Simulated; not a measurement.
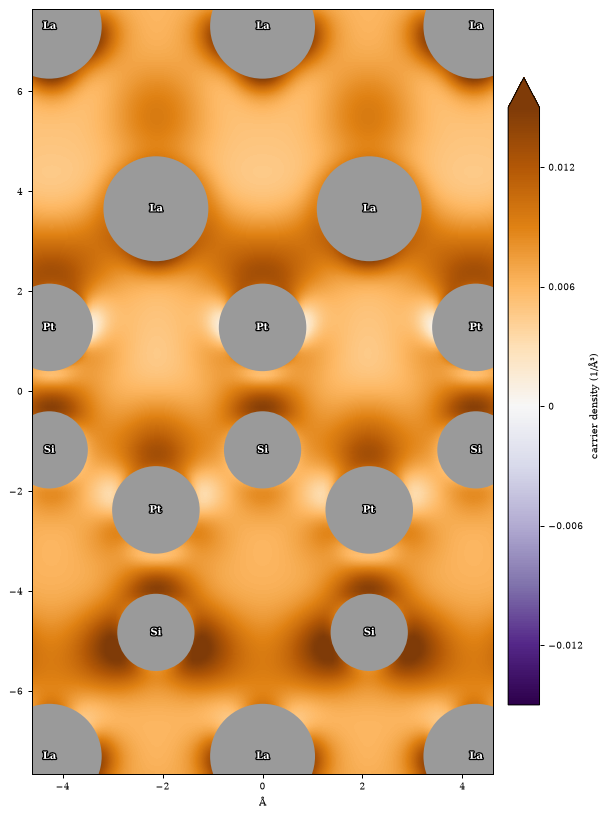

Figure. LaSiPt. Where the extra electron sits when 0.2 electron is added to the 6-atom cell of the calculation (uniform compensating background, atoms fixed); the change of density for each carrier, counted positive where the carrier is: a map on the (010) plane of the conventional cell, with grey discs over the atomic cores. Cores are masked to 1.0 Å (La), 0.8 Å (Si) and 0.9 Å (Pt).

Space group I4_1md. The cell comes from a database of computed structures, not from a measurement.

These are results of DFT PBE, scalar-relativistic, plane waves, PAW, not measurements.

Core electrons are frozen (PAW), so the fields are smoothed inside the atomic spheres.

```xyz
12
Lattice="4.2697 0.0000 0.0000 0.0000 4.2697 0.0000 0.0000 0.0000 14.6113" Properties=species:S:1:pos:R:3 pbc="T T T"
La    0.0000    0.0000    1.1683
La    2.1349    2.1349    8.4740
La    0.0000    2.1349    4.8211
La    2.1349    0.0000   12.1268
Si    0.0000    0.0000    7.3002
Si    2.1349    2.1349   14.6059
Si    2.1349    0.0000    3.6474
Si    0.0000    2.1349   10.9531
Pt    2.1349    2.1349    2.4461
Pt    0.0000    0.0000    9.7517
Pt    2.1349    0.0000    6.0989
Pt    0.0000    2.1349   13.4045
```

**Where does the doped charge go?**

The added electron is spread through the whole cell, and no element is preferred much beyond its share of the volume, though the map shows lobes and thin regions outside the cores.
- Over the whole cell, outside the cores, it is densest 0.9 Å from a silicon nucleus.
- The counter-flow of charge adds up to under 0.1 e for each carrier.
- These are shares of the net change, screening included; the states that take the carrier can be more concentrated.

Run times: 80 s (electron) and 79 s (base cell), on 2 threads of Arm Neoverse N1, with other jobs on the host.
